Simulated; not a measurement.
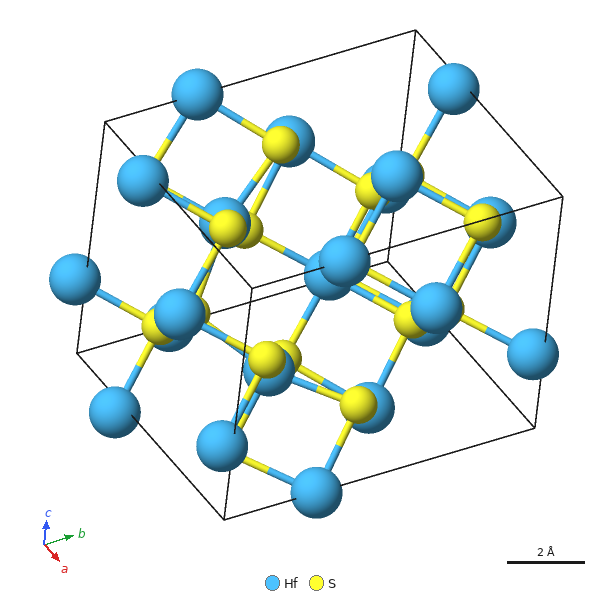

Drawn in the ball-and-stick manner and seen from a general direction. Lines trace the edges of the supercell. The host is HfS$_{2}$, in a cell of 27 sites, and the cell is neutral.

### Where does the cell differ from the host, and how?

A sulfur vacancy. Around the empty site lie three Hf at about 2.8 Å.

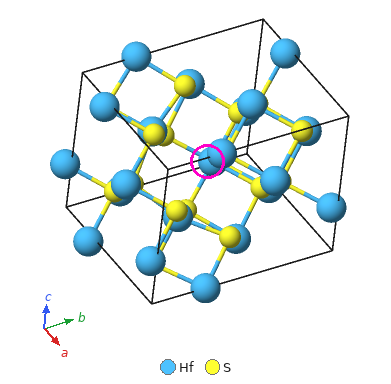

The same cell with a ring at the defect's site.

The atoms were relaxed in the host's cell with the program, DFT PBE+D3(BJ), scalar-relativistic, plane waves, PAW.

The PBE+D3(BJ) relaxation behind this (26 atoms in its input) took 5.8 min of wall time on 4 threads of AMD EPYC 7R43 (Zen 3), with a peak memory of 2.4 GiB. The machine was shared with other jobs. The program was a development build.
